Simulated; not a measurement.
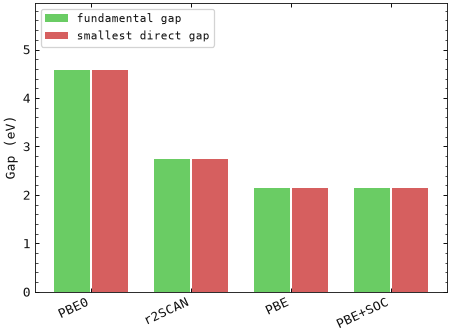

Gaps of In₂Ge₂O₇, space group C2/m, 11 atoms in the cell, at several levels of theory on one cell (plane waves and PAW; edges over the mesh and the special points).

Question: How does the gap depend on the level, and does its kind change?

Answer: In rising order: PBE 2.13 eV, PBE+SOC 2.14 eV, r2SCAN 2.75 eV and PBE0 4.58 eV. It is direct at every level.

Run times: 4 timed runs behind this (inputs of 11 atoms) needed 5 to 77 s of wall time each, on one NVIDIA H100 GPU, with 2 threads of AMD EPYC 7R13 (Zen 3). The hosts were shared with other jobs. The program was a development build.
